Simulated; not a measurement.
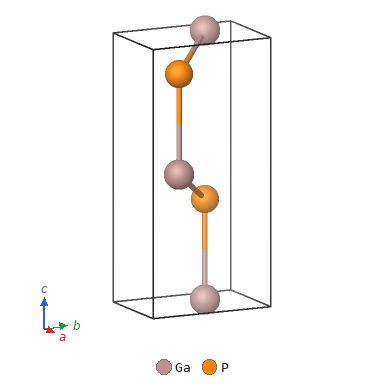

System: GaP, space group P6_3mc (No. 186). The picture shows the cell.

Starting cell:
```yaml
crystal:
  lattice:
    - [3.84172, 0.00000, 0.00000]
    - [-1.92086, 3.32703, 0.00000]
    - [0.00000, 0.00000, 6.33293]
  atoms:
    - { symbol: Ga, position: [0.33333, 0.66667, 0.00005] }
    - { symbol: Ga, position: [0.66667, 0.33333, 0.50005] }
    - { symbol: P, position: [0.33333, 0.66667, 0.37395] }
    - { symbol: P, position: [0.66667, 0.33333, 0.87395] }
```

How it was computed, with an electronic-structure code: plane-wave DFT, no spin polarisation; elastic constants in Voigt order on the axes of the given cell. Level: PBE.

- k mesh: 6×6×3
- occupations: fixed
- potentials: built-in PAW
- wave cutoff: 420 eV
- density cutoff: 1680 eV
- program settings: xc grid level 2, xc grid task forces

Predict the Young's modulus as a function of direction in the xy, xz and yz planes.

Over all directions E runs from 115 to 178 GPa, a ratio of 1.55. E is 140 GPa along x, 140 GPa along y and 178 GPa along z, and 116 GPa along the body diagonal x + y + z. The Hill averages are K = 88 GPa and G = 52 GPa; K/G = 1.69.

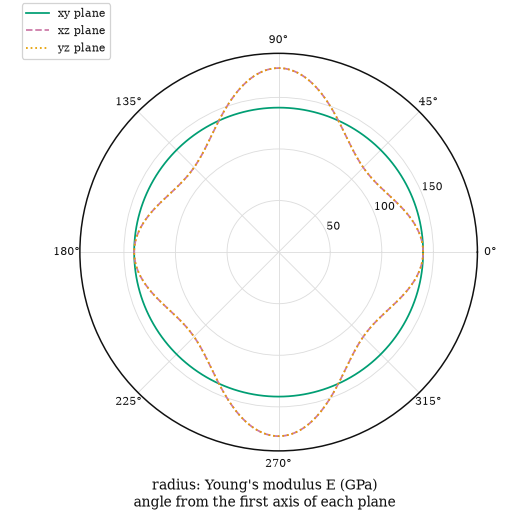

The PBE elastic-constant run behind this (4 atoms in its input) needed 62 s of wall time on 2 threads of Intel Xeon at 2.7 GHz, with a peak memory of 0.39 GiB. Launch command: `dft run input.yaml --threads 2 --pin off --max-ram 5632MiB --backend cpu --events-out ev --progress --plain --runs-dir out`. The host was shared, so the time is rough. The program was a development build.
